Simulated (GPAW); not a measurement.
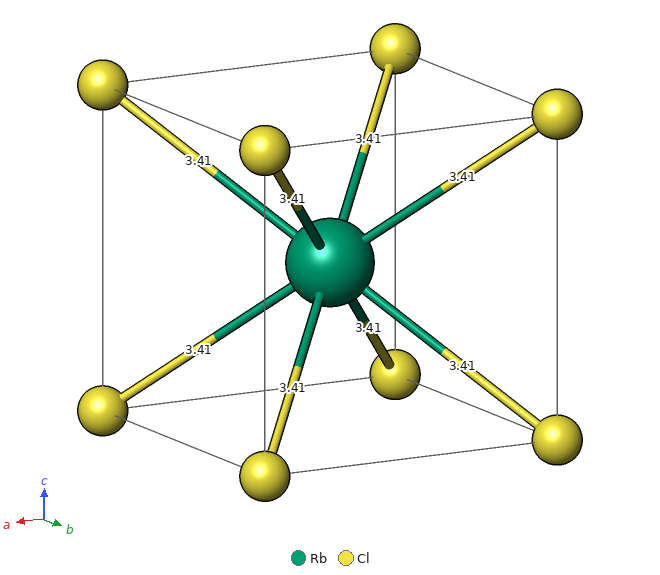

The RbCl8 unit about Rb in RbCl. Source: a cell listed in the Materials Project, as set up for an electronic-structure calculation.

RbCl, space group Pm-3m (No. 221), a = 3.936 Å, b = 3.936 Å, c = 3.936 Å, α = 90.00°, β = 90.00°, γ = 90.00°

```
site  Wyckoff       x       y       z
  Rb       1a  0.0000  0.0000  0.0000
  Cl       1b  0.5000  0.5000  0.5000
```

### Give the distortion indices.

It is closest to the cube.

```
                                      measure     value
                             mean bond length   3.409 Å
          bond-length distortion index (Baur)     0.000
        effective coordination number (Hoppe)      8.00
               shape measure against the cube      0.00
shape measure against the hexagonal bipyramid      8.39
          centre off the ligands' centroid by    0.00 Å
                            polyhedral volume  60.98 Å³
```

Cost: a run of the PBE single point behind this (2 atoms in its input) needed 18 s of wall time on one thread of Intel Xeon Platinum 8375C (Ice Lake). The host was shared with other jobs, which can slow a run.
